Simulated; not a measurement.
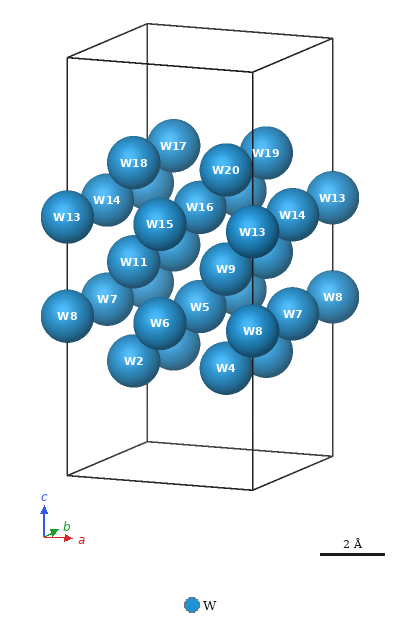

**Figure 1.** The structure as given in the input (spheres-only view of the cell of the calculation, with the vacuum cut short, seen slightly off an axis; atoms are numbered from 1 in the order of the input). An atom can appear more than once, as a periodic image.

**Geometry relaxation of W (part 1 of 3)**

The run: geometry relaxation of W (slab, 20 atoms in the cell). Method and program: DFT PBE+D3(BJ), scalar-relativistic, plane waves, PAW, no spin polarisation.

The structure derives from an entry of the Crystallography Open Database. The input holds or restrains some coordinates. It belongs to a series of runs on one base structure; here: clean slab, lower planes held. Figures and captions count atoms from 1; the log counts them from 0 in places.

Output
```
Engine: dft, x86_64-unknown-linux-gnu
Pseudopotentials: kind: paw
Pseudopotential: W, paw, valence charge 14, recommended cutoff 420 eV (normal), W.paw
Functional definition: PBE
  parameter kappa = 0.804
  parameter beta = 0.06672455060314922
  exchange = pbe_x(kappa = kappa, mu = beta*pi^2/3)
  correlation = pbe_c(beta = beta)
Crystal: 20 atoms, lattice volume = 891.112 Å³
Basis set: ecut = 420 eV, 17447 PW (Γ), exchange–correlation on 90×90×300 points (8 copies of the dense FFT grid, shifted against one another)
Bands: 168, of which v1, the nominal top of the filled ones, is band 140 counted from 1 (139 counted from 0)
Symmetry: 32 space group operations
k-points: 3 of 9
Non-local potential: W, projectors of the file, l = 0: 3, l = 1: 2, l = 2: 2, l = 3: 1
PAW form: soft (Blöchl's): semilocal exchange-correlation on the pseudo side does not see the compensation charge
PAW one-centre angular grid: W, 590 points (default); XC on 64 Gauss nodes
Initial density: superposition of atomic densities (neutral atoms: chi_scale 0, normalization atom), corrected by the library's trained network
Initial wavefunctions: pseudopotential atomic-orbital guess
Functional: x = pbe(κ = 0.804, μ = 0.2195149727645171), c = pbe(β = 0.06672455060314922)
SCF iter   1: F=—  HF=-207684.622688 eV  |F-HF|=—  |Δ(HF+E_count)|=         —  Δρ=6.75e-3  dr2=1.16e0  ethr=1.77e-3  p=0.000 e·Å  D=1.92e-13 V/Å  ΔV_dip=-0.00 eV  dr2_dipole=1.98e-10  V_vac-E_F(+/−)=4.31/4.31 eV  ⟨swp⟩=11.7  Hψ=2608  notcnv=0
efield: sawtooth ramp at fractional position 0.9800 (placed from the atoms, in the widest stretch of the axis that holds none; the zero of the levels goes with the place), width 0.0400; the density the first Hamiltonian is built on has a dipole p = 0.000 e·Å; the dipole correction subtracts the counter field D = 1.92e-13 V/Å, which shifts the + side's vacuum level by -0.00 eV against the − side's; the planar-averaged density in the ramp window peaks in size at 2.6e-5 e/Å³
preconditioner: auto → LDOS  [metal: Δε(μ)=0.060 eV  Ē_g=4.187 eV  σ=0.100 eV  W_gap=0.33  n_scr=178 (ndim 8)  ℏωp=13.6 eV  f_vac=0.545  D(μ)=23.50/eV (n_scr^D=138)  β→1.0]
SCF iter   2: F=—  HF=-207684.583583 eV  |F-HF|=—  |Δ(HF+E_count)|=   3.91e-2  Δρ=5.51e-3  dr2=7.39e-1  ethr=4.13e-4  p=-0.000 e·Å  D=-1.32e-6 V/Å  ΔV_dip=0.00 eV  dr2_dipole=1.06e-8  V_vac-E_F(+/−)=4.19/4.19 eV  ⟨swp⟩=2.7  Hψ=801  notcnv=0  defer=48
SCF iter   3: F=—  HF=-207684.505411 eV  |F-HF|=—  |Δ(HF+E_count)|=   7.82e-2  Δρ=1.36e-3  dr2=5.16e-2  ethr=2.64e-4  p=-0.000 e·Å  D=-6.63e-7 V/Å  ΔV_dip=0.00 eV  dr2_dipole=1.15e-9  V_vac-E_F(+/−)=4.20/4.20 eV  ⟨swp⟩=2.0  Hψ=665  notcnv=0  defer=48
SCF iter   4: F=—  HF=-207684.502889 eV  |F-HF|=—  |Δ(HF+E_count)|=   2.52e-3  Δρ=3.12e-4  dr2=2.36e-3  ethr=1.84e-5  p=-0.000 e·Å  D=-5.75e-7 V/Å  ΔV_dip=0.00 eV  dr2_dipole=9.96e-10  V_vac-E_F(+/−)=4.19/4.19 eV  ⟨swp⟩=2.3  Hψ=671  notcnv=0  defer=48
SCF iter   5: F=—  HF=-207684.502251 eV  |F-HF|=—  |Δ(HF+E_count)|=   6.38e-4  Δρ=9.77e-5  dr2=8.57e-5  ethr=8.42e-7  p=-0.000 e·Å  D=-3.13e-7 V/Å  ΔV_dip=0.00 eV  dr2_dipole=1.16e-9  V_vac-E_F(+/−)=4.17/4.17 eV  ⟨swp⟩=2.7  Hψ=712  notcnv=0  defer=33
SCF iter   6: F=-207684.502332 eV  HF=-207684.502330 eV  |F-HF|=2.63e-6  |Δ(HF+E_count)|=   7.84e-5  Δρ=3.13e-5  dr2=1.28e-5  ethr=8.04e-9  p=-0.000 e·Å  D=-2.55e-7 V/Å  ΔV_dip=0.00 eV  dr2_dipole=2.46e-11  V_vac-E_F(+/−)=4.17/4.17 eV  ⟨swp⟩=82.7  Hψ=6687  notcnv=0
SCF 1 converged in 6 iterations: F = -207684.502332 eV  dr2 = 1.28e-5
  greatest PAW one-centre occupation: 1.000 electrons in one spin orbital (limit 2), on the W atom at site 3 (counted from 0), in its partial waves of l = 0
relax step   1: F+E_penalty+E_count = -207684.50233236 eV  Δ(F+E_penalty+E_count) = +0.000e0 eV  max|allowed force component| = 1.472e0 eV/Å  Δτ_max = 0.0000 Å  (6 SCF iters, dr2 threshold 2.25e-5 eV, accepted)
Initial density: handed on by an earlier stage of this run
Initial wavefunctions: those handed on with the density
SCF iter   1: F=—  HF=-207684.862805 eV  |F-HF|=—  |Δ(HF+E_count)|=         —  Δρ=1.45e-2  dr2=2.50e1  ethr=3.10e-3  p=-0.000 e·Å  D=-1.58e-7 V/Å  ΔV_dip=0.00 eV  dr2_dipole=9.16e0  V_vac-E_F(+/−)=4.28/4.28 eV  ⟨swp⟩=6.7  Hψ=1325  notcnv=0  defer=20
efield: sawtooth ramp at fractional position 0.9800 (handed on by an earlier solve), width 0.0400; the density the first Hamiltonian is built on has a dipole p = -0.000 e·Å; the dipole correction subtracts the counter field D = -1.58e-7 V/Å, which shifts the + side's vacuum level by +0.00 eV against the − side's; the planar-averaged density in the ramp window peaks in size at 8.3e-7 e/Å³
preconditioner: auto → LDOS  [insulator: Δε(μ)=0.107 eV  Ē_g=4.351 eV  σ=0.100 eV  W_gap=0.53  n_scr=178 (ndim 8)  ℏωp=13.6 eV  f_vac=0.554  D(μ)=18.28/eV (n_scr^D=92)  ε∞_Penn≈10.8  β→1.0]
SCF iter   2: F=—  HF=-207684.561173 eV  |F-HF|=—  |Δ(HF+E_count)|=   3.02e-1  Δρ=7.84e-3  dr2=7.68e0  ethr=3.10e-3  p=0.011 e·Å  D=2.28e-3 V/Å  ΔV_dip=-0.05 eV  dr2_dipole=2.38e0  V_vac-E_F(+/−)=4.02/4.07 eV  ⟨swp⟩=2.3  Hψ=734  notcnv=0  defer=51
SCF iter   3: F=—  HF=-207684.335127 eV  |F-HF|=—  |Δ(HF+E_count)|=   2.26e-1  Δρ=2.33e-3  dr2=1.64e-1  ethr=2.74e-3  p=0.011 e·Å  D=2.22e-3 V/Å  ΔV_dip=-0.05 eV  dr2_dipole=4.21e-3  V_vac-E_F(+/−)=4.14/4.19 eV  ⟨swp⟩=2.7  Hψ=644  notcnv=0  defer=51
SCF iter   4: F=—  HF=-207684.306524 eV  |F-HF|=—  |Δ(HF+E_count)|=   2.86e-2  Δρ=5.69e-4  dr2=7.19e-3  ethr=5.84e-5  p=0.014 e·Å  D=2.75e-3 V/Å  ΔV_dip=-0.06 eV  dr2_dipole=3.78e-4  V_vac-E_F(+/−)=4.12/4.18 eV  ⟨swp⟩=2.3  Hψ=788  notcnv=0  defer=52
SCF iter   5: F=—  HF=-207684.306180 eV  |F-HF|=—  |Δ(HF+E_count)|=   3.44e-4  Δρ=1.90e-4  dr2=1.68e-3  ethr=2.57e-6  p=0.016 e·Å  D=3.16e-3 V/Å  ΔV_dip=-0.07 eV  dr2_dipole=4.86e-4  V_vac-E_F(+/−)=4.12/4.19 eV  ⟨swp⟩=2.7  Hψ=760  notcnv=0  defer=52
SCF iter   6: F=-207684.306067 eV  HF=-207684.306148 eV  |F-HF|=8.12e-5  |Δ(HF+E_count)|=   3.19e-5  Δρ=5.27e-5  dr2=8.96e-5  ethr=3.57e-8  p=0.015 e·Å  D=3.14e-3 V/Å  ΔV_dip=-0.07 eV  dr2_dipole=2.30e-5  V_vac-E_F(+/−)=4.12/4.19 eV  ⟨swp⟩=31.3  Hψ=6449  notcnv=0
SCF 2 converged in 6 iterations: F = -207684.306067 eV  dr2 = 8.96e-5
relax step   2: F+E_penalty+E_count = -207684.30606691 eV  Δ(F+E_penalty+E_count) = +1.963e-1 eV  max|allowed force component| = 1.913e0 eV/Å  Δτ_max = 0.1947 Å  (6 SCF iters, dr2 threshold 1.00e-4 eV, rejected (line search))
iter 1 solved again at ethr=2.35e-3 eV; its pass at ethr=3.10e-3 eV (dr2=6.59e0 eV) is discarded
SCF iter   1: F=—  HF=-207685.152600 eV  |F-HF|=—  |Δ(HF+E_count)|=         —  Δρ=7.80e-3  dr2=6.58e0  ethr=2.35e-3  p=0.015 e·Å  D=3.13e-3 V/Å  ΔV_dip=-0.07 eV  dr2_dipole=2.50e0  V_vac-E_F(+/−)=4.07/4.14 eV  ⟨swp⟩=1.3  Hψ=1727  notcnv=0  defer=17
efield: sawtooth ramp at fractional position 0.9800 (handed on by an earlier solve), width 0.0400; the density the first Hamiltonian is built on has a dipole p = 0.015 e·Å; the dipole correction subtracts the counter field D = 3.13e-3 V/Å, which shifts the + side's vacuum level by -0.07 eV against the − side's; the planar-averaged density in the ramp window peaks in size at 2.0e-6 e/Å³
preconditioner: auto → LDOS  [metal: Δε(μ)=0.047 eV  Ē_g=4.228 eV  σ=0.100 eV  W_gap=0.25  n_scr=178 (ndim 8)  ℏωp=13.6 eV  f_vac=0.548  D(μ)=27.61/eV (n_scr^D=204)  β→1.0]
SCF iter   2: F=—  HF=-207685.025245 eV  |F-HF|=—  |Δ(HF+E_count)|=   1.27e-1  Δρ=3.47e-3  dr2=6.16e-1  ethr=2.35e-3  p=0.015 e·Å  D=3.09e-3 V/Å  ΔV_dip=-0.07 eV  dr2_dipole=1.91e-1  V_vac-E_F(+/−)=4.14/4.21 eV  ⟨swp⟩=2.7  Hψ=625  notcnv=0  defer=17
SCF iter   3: F=—  HF=-207684.994682 eV  |F-HF|=—  |Δ(HF+E_count)|=   3.06e-2  Δρ=2.20e-3  dr2=2.13e-1  ethr=2.20e-4  p=0.046 e·Å  D=9.42e-3 V/Å  ΔV_dip=-0.21 eV  dr2_dipole=1.45e-3  V_vac-E_F(+/−)=4.01/4.22 eV  ⟨swp⟩=3.0  Hψ=936  notcnv=0  defer=29
SCF iter   4: F=—  HF=-207684.969769 eV  |F-HF|=—  |Δ(HF+E_count)|=   2.49e-2  Δρ=2.59e-4  dr2=3.26e-3  ethr=7.61e-5  p=0.035 e·Å  D=7.09e-3 V/Å  ΔV_dip=-0.16 eV  dr2_dipole=1.06e-3  V_vac-E_F(+/−)=4.06/4.22 eV  ⟨swp⟩=2.0  Hψ=735  notcnv=0  defer=44
SCF iter   5: F=—  HF=-207684.970201 eV  |F-HF|=—  |Δ(HF+E_count)|=   4.33e-4  Δρ=1.02e-4  dr2=1.02e-4  ethr=1.16e-6  p=0.034 e·Å  D=6.84e-3 V/Å  ΔV_dip=-0.15 eV  dr2_dipole=3.37e-6  V_vac-E_F(+/−)=4.06/4.22 eV  ⟨swp⟩=2.7  Hψ=807  notcnv=0  defer=44
SCF iter   6: F=—  HF=-207684.970247 eV  |F-HF|=—  |Δ(HF+E_count)|=   4.60e-5  Δρ=2.42e-5  dr2=9.91e-6  ethr=3.65e-8  p=0.033 e·Å  D=6.70e-3 V/Å  ΔV_dip=-0.15 eV  dr2_dipole=9.20e-7  V_vac-E_F(+/−)=4.07/4.22 eV  ⟨swp⟩=2.7  Hψ=778  notcnv=0  defer=44
SCF iter   7: F=—  HF=-207684.969731 eV  |F-HF|=—  |Δ(HF+E_count)|=   5.17e-4  Δρ=9.96e-6  dr2=2.61e-6  ethr=3.54e-9  p=0.032 e·Å  D=6.58e-3 V/Å  ΔV_dip=-0.15 eV  dr2_dipole=9.39e-8  V_vac-E_F(+/−)=4.07/4.21 eV  ⟨swp⟩=3.0  Hψ=785  notcnv=0  defer=44
SCF iter   8: F=—  HF=-207684.969731 eV  |F-HF|=—  |Δ(HF+E_count)|=   4.21e-7  Δρ=3.31e-6  dr2=2.77e-7  ethr=9.33e-10  p=0.032 e·Å  D=6.55e-3 V/Å  ΔV_dip=-0.15 eV  dr2_dipole=3.60e-10  V_vac-E_F(+/−)=4.07/4.21 eV  ⟨swp⟩=2.3  Hψ=637  notcnv=0  defer=44
SCF iter   9: F=-207684.969731 eV  HF=-207684.969731 eV  |F-HF|=6.72e-9  |Δ(HF+E_count)|=   1.93e-7  Δρ=8.49e-7  dr2=1.74e-8  ethr=3.57e-11  p=0.032 e·Å  D=6.51e-3 V/Å  ΔV_dip=-0.15 eV  dr2_dipole=1.60e-10  V_vac-E_F(+/−)=4.07/4.21 eV  ⟨swp⟩=26.7  Hψ=4713  notcnv=0
SCF 3 converged in 9 iterations: F = -207684.969731 eV  dr2 = 1.74e-8
relax step   3: F+E_penalty+E_count = -207684.96973148 eV  Δ(F+E_penalty+E_count) = -4.674e-1 eV  max|allowed force component| = 2.108e-1 eV/Å  Δτ_max = 0.0948 Å  (9 SCF iters, accepted)
iter 1 solved again at ethr=4.07e-4 eV; its pass at ethr=3.10e-3 eV (dr2=1.14e0 eV) is discarded
SCF iter   1: F=—  HF=-207685.030929 eV  |F-HF|=—  |Δ(HF+E_count)|=         —  Δρ=4.60e-3  dr2=1.05e0  ethr=4.07e-4  p=0.032 e·Å  D=6.51e-3 V/Å  ΔV_dip=-0.15 eV  dr2_dipole=2.73e-1  V_vac-E_F(+/−)=4.07/4.22 eV  ⟨swp⟩=1.7  Hψ=1465  notcnv=0  defer=42
efield: sawtooth ramp at fractional position 0.9800 (handed on by an earlier solve), width 0.0400; the density the first Hamiltonian is built on has a dipole p = 0.032 e·Å; the dipole correction subtracts the counter field D = 6.51e-3 V/Å, which shifts the + side's vacuum level by -0.15 eV against the − side's; the planar-averaged density in the ramp window peaks in size at 9.2e-7 e/Å³
preconditioner: auto → LDOS  [metal: Δε(μ)=0.046 eV  Ē_g=4.295 eV  σ=0.100 eV  W_gap=0.25  n_scr=178 (ndim 8)  ℏωp=13.6 eV  f_vac=0.551  D(μ)=28.86/eV (n_scr^D=220)  β→1.0]
SCF iter   2: F=—  HF=-207684.991169 eV  |F-HF|=—  |Δ(HF+E_count)|=   3.98e-2  Δρ=1.86e-3  dr2=1.11e-1  ethr=3.77e-4  p=0.052 e·Å  D=1.07e-2 V/Å  ΔV_dip=-0.24 eV  dr2_dipole=3.65e-3  V_vac-E_F(+/−)=4.00/4.24 eV  ⟨swp⟩=2.3  Hψ=618  notcnv=0  defer=42
SCF iter   3: F=—  HF=-207684.984335 eV  |F-HF|=—  |Δ(HF+E_count)|=   6.83e-3  Δρ=1.04e-3  dr2=7.50e-2  ethr=3.97e-5  p=0.032 e·Å  D=6.54e-3 V/Å  ΔV_dip=-0.15 eV  dr2_dipole=2.05e-2  V_vac-E_F(+/−)=4.08/4.22 eV  ⟨swp⟩=3.0  Hψ=889  notcnv=0  defer=42
SCF iter   4: F=—  HF=-207684.979619 eV  |F-HF|=—  |Δ(HF+E_count)|=   4.72e-3  Δρ=1.96e-4  dr2=4.44e-4  ethr=2.68e-5  p=0.038 e·Å  D=7.66e-3 V/Å  ΔV_dip=-0.17 eV  dr2_dipole=3.35e-6  V_vac-E_F(+/−)=4.06/4.23 eV  ⟨swp⟩=2.0  Hψ=593  notcnv=0  defer=42
SCF iter   5: F=—  HF=-207684.979410 eV  |F-HF|=—  |Δ(HF+E_count)|=   2.10e-4  Δρ=8.10e-5  dr2=1.24e-4  ethr=1.58e-7  p=0.036 e·Å  D=7.34e-3 V/Å  ΔV_dip=-0.16 eV  dr2_dipole=1.36e-8  V_vac-E_F(+/−)=4.06/4.22 eV  ⟨swp⟩=3.0  Hψ=908  notcnv=0  defer=45
SCF iter   6: F=—  HF=-207684.979396 eV  |F-HF|=—  |Δ(HF+E_count)|=   1.34e-5  Δρ=1.84e-5  dr2=5.34e-6  ethr=4.44e-8  p=0.036 e·Å  D=7.22e-3 V/Å  ΔV_dip=-0.16 eV  dr2_dipole=1.37e-6  V_vac-E_F(+/−)=4.06/4.22 eV  ⟨swp⟩=2.3  Hψ=797  notcnv=0  defer=45
SCF iter   7: F=-207684.979397 eV  HF=-207684.979397 eV  |F-HF|=1.16e-7  |Δ(HF+E_count)|=   2.48e-7  Δρ=6.12e-6  dr2=5.73e-7  ethr=9.92e-10  p=0.035 e·Å  D=7.14e-3 V/Å  ΔV_dip=-0.16 eV  dr2_dipole=1.40e-8  V_vac-E_F(+/−)=4.06/4.22 eV  ⟨swp⟩=26.3  Hψ=5675  notcnv=0
SCF 4 converged in 7 iterations: F = -207684.979397 eV  dr2 = 5.73e-7
relax step   4: F+E_penalty+E_count = -207684.97939667 eV  Δ(F+E_penalty+E_count) = -9.665e-3 eV  max|allowed force component| = 1.420e-1 eV/Å  Δτ_max = 0.0644 Å  (7 SCF iters, dr2 threshold 2.78e-6 eV, accepted)
SCF iter   1: F=—  HF=-207685.001840 eV  |F-HF|=—  |Δ(HF+E_count)|=         —  Δρ=2.32e-3  dr2=3.83e-1  ethr=6.89e-4  p=0.035 e·Å  D=7.14e-3 V/Å  ΔV_dip=-0.16 eV  dr2_dipole=1.20e-1  V_vac-E_F(+/−)=4.07/4.23 eV  ⟨swp⟩=2.7  Hψ=737  notcnv=0  defer=47
efield: sawtooth ramp at fractional position 0.9800 (handed on by an earlier solve), width 0.0400; the density the first Hamiltonian is built on has a dipole p = 0.035 e·Å; the dipole correction subtracts the counter field D = 7.14e-3 V/Å, which shifts the + side's vacuum level by -0.16 eV against the − side's; the planar-averaged density in the ramp window peaks in size at 9.2e-7 e/Å³
preconditioner: auto → LDOS  [metal: Δε(μ)=0.048 eV  Ē_g=4.256 eV  σ=0.100 eV  W_gap=0.25  n_scr=178 (ndim 8)  ℏωp=13.6 eV  f_vac=0.549  D(μ)=28.84/eV (n_scr^D=220)  β→1.0]
SCF iter   2: F=—  HF=-207684.991795 eV  |F-HF|=—  |Δ(HF+E_count)|=   1.00e-2  Δρ=8.21e-4  dr2=3.89e-2  ethr=1.37e-4  p=0.028 e·Å  D=5.74e-3 V/Å  ΔV_dip=-0.13 eV  dr2_dipole=7.02e-3  V_vac-E_F(+/−)=4.09/4.22 eV  ⟨swp⟩=1.3  Hψ=583  notcnv=0  defer=47
SCF iter   3: F=—  HF=-207684.990190 eV  |F-HF|=—  |Δ(HF+E_count)|=   1.61e-3  Δρ=5.23e-4  dr2=1.71e-2  ethr=1.39e-5  p=0.035 e·Å  D=7.14e-3 V/Å  ΔV_dip=-0.16 eV  dr2_dipole=4.79e-3  V_vac-E_F(+/−)=4.06/4.22 eV  ⟨swp⟩=2.7  Hψ=734  notcnv=0  defer=47
SCF iter   4: F=—  HF=-207684.989188 eV  |F-HF|=—  |Δ(HF+E_count)|=   1.00e-3  Δρ=1.08e-4  dr2=3.32e-4  ethr=6.11e-6  p=0.033 e·Å  D=6.65e-3 V/Å  ΔV_dip=-0.15 eV  dr2_dipole=2.15e-6  V_vac-E_F(+/−)=4.07/4.22 eV  ⟨swp⟩=2.0  Hψ=621  notcnv=0  defer=47
SCF iter   5: F=—  HF=-207684.988684 eV  |F-HF|=—  |Δ(HF+E_count)|=   5.04e-4  Δρ=3.02e-5  dr2=2.50e-5  ethr=1.19e-7  p=0.034 e·Å  D=6.88e-3 V/Å  ΔV_dip=-0.15 eV  dr2_dipole=2.61e-6  V_vac-E_F(+/−)=4.07/4.22 eV  ⟨swp⟩=3.0  Hψ=782  notcnv=0  defer=47
SCF iter   6: F=—  HF=-207684.988685 eV  |F-HF|=—  |Δ(HF+E_count)|=   3.24e-7  Δρ=9.48e-6  dr2=2.64e-6  ethr=8.94e-9  p=0.034 e·Å  D=6.95e-3 V/Å  ΔV_dip=-0.16 eV  dr2_dipole=4.87e-7  V_vac-E_F(+/−)=4.07/4.22 eV  ⟨swp⟩=2.0  Hψ=734  notcnv=0  defer=47
SCF iter   7: F=-207684.988685 eV  HF=-207684.988685 eV  |F-HF|=5.40e-8  |Δ(HF+E_count)|=   6.20e-7  Δρ=3.73e-6  dr2=2.85e-7  ethr=4.50e-10  p=0.034 e·Å  D=6.99e-3 V/Å  ΔV_dip=-0.16 eV  dr2_dipole=1.02e-8  V_vac-E_F(+/−)=4.07/4.22 eV  ⟨swp⟩=23.0  Hψ=5343  notcnv=0
SCF 5 converged in 7 iterations: F = -207684.988685 eV  dr2 = 2.85e-7
relax step   5: F+E_penalty+E_count = -207684.98868524 eV  Δ(F+E_penalty+E_count) = -9.289e-3 eV  max|allowed force component| = 4.190e-3 eV/Å  Δτ_max = 0.0251 Å  (7 SCF iters, dr2 threshold 1.26e-6 eV, accepted)
iter 1 solved again at ethr=1.02e-10 eV; its pass at ethr=3.10e-3 eV (dr2=2.85e-7 eV) is discarded
```

A run of the PBE+D3(BJ) relaxation behind this (20 atoms in its input) took 74 s of wall time on 4 threads of Intel Xeon Platinum 8259CL (Skylake/Cascade Lake), with a peak memory of 2.1 GiB. Launch command: `dft run input.yaml --threads 4 --pin off --max-ram 10240MiB --backend cpu --events-out ev --progress --plain --runs-dir out`. The host was shared, and the program was a development build.
